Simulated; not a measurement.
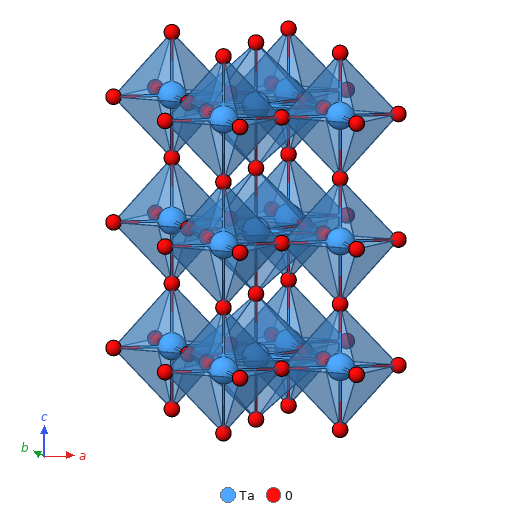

System: Ta₂O₅, space group Pmmm (No. 47). The picture shows the cell.

Input file:
```
crystal:
  lattice:
    - [3.6700053301, 0.0, 0.0]
    - [0.0, 6.4332906036, 0.0]
    - [0.0, 0.0, 7.7180419025]
  atoms:
    - { symbol: Ta, position: [0.5, 0.5, 0.5] }
    - { symbol: Ta, position: [0.5, 0.5, 0.0] }
    - { symbol: Ta, position: [0.0, 0.0, 0.5] }
    - { symbol: Ta, position: [0.0, 0.0, 0.0] }
    - { symbol: O, position: [1.00000009, 0.6792487156, 0.5] }
    - { symbol: O, position: [-9.0e-08, 0.3207512844, 0.5] }
    - { symbol: O, position: [-9.0e-08, 0.6792487156, 0.0] }
    - { symbol: O, position: [1.00000009, 0.3207512844, 0.0] }
    - { symbol: O, position: [0.5, 0.5, 0.75] }
    - { symbol: O, position: [0.5, 0.5, 0.25] }
    - { symbol: O, position: [0.5, 0.0, 0.5] }
    - { symbol: O, position: [0.5, 0.0, 0.0] }
    - { symbol: O, position: [0.0, 0.0, 0.75] }
    - { symbol: O, position: [0.0, 0.0, 0.25] }
basis:
  ecutwfc: 420
kpoints:
  mp_grid: { grid: [10, 6, 6] }
hamiltonian:
  xc: pbesol
scf:
  occupations: { method: fixed }
output:
  forces: true
  stress: true
  eigenvalues: true
elastic:
  mode: relaxed_ion
  stencil: two_point
```

Launched with:
```bash
dft run input.yaml --threads 4 --pin off --max-ram 12288MiB --backend cpu --events-out ev --progress --plain --runs-dir out
```

Calculation: elastic stress-strain coefficients at zero temperature from small strains of the given cell, Voigt order xx yy zz yz xz xy, Cartesian axes of the cell vectors; plane waves with PAW datasets, Γ-centred k mesh. Level: PBEsol, no spin polarisation.

- wave cutoff: 420 eV
- k mesh: 10×6×6
- occupations: fixed
- ions: relaxed
- strain amplitude: 0.002

Predict the Young's modulus as a function of direction in the xy, xz and yz planes.

Over all directions E runs from 131 to 789 GPa, a ratio of 6.0, a strong anisotropy. E is 618 GPa along x, 273 GPa along y and 789 GPa along z, and 138 GPa along the body diagonal x + y + z. The Hill averages are K = 225 GPa and G = 104 GPa, Poisson's ratio 0.30; K/G = 2.17.

Stiffness matrix C (GPa), Voigt order:
|  | xx | yy | zz | yz | xz | xy |
| --- | --- | --- | --- | --- | --- | --- |
| xx | 675.6 | 129.2 | 51.3 | 0.0 | 0.0 | 0.0 |
| yy | 129.2 | 298.0 | 28.2 | 0.0 | 0.0 | 0.0 |
| zz | 51.2 | 28.2 | 794.1 | 0.0 | 0.0 | 0.0 |
| yz | 0.0 | 0.0 | 0.0 | 43.7 | 0.0 | 0.0 |
| xz | 0.0 | 0.0 | 0.0 | 0.0 | 77.7 | 0.0 |
| xy | 0.0 | 0.0 | 0.0 | 0.0 | 0.0 | 40.7 |

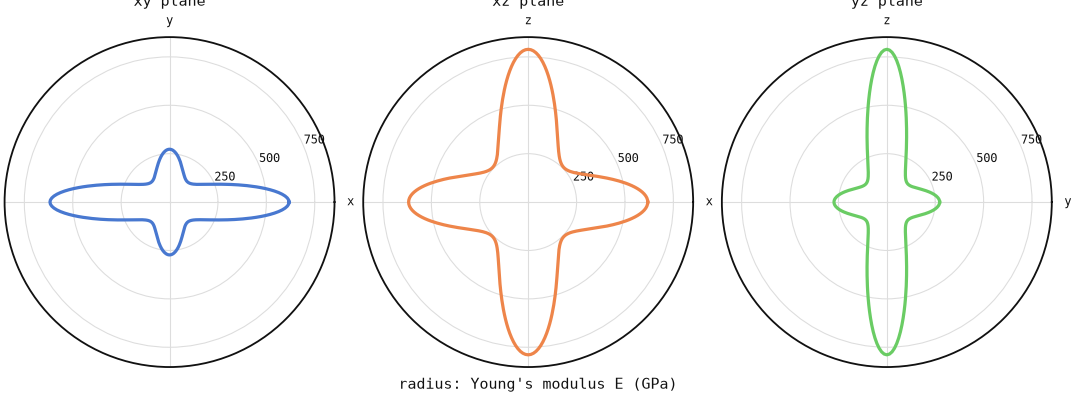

Caveats: a crossing between the sampled k points may be missed.

The PBEsol elastic-constant run behind this (14 atoms in its input) took 10 min on 4 threads of Intel Xeon 6975P-C (Granite Rapids), with a peak memory of 1.7 GiB. The host was shared, and the program was a development build.
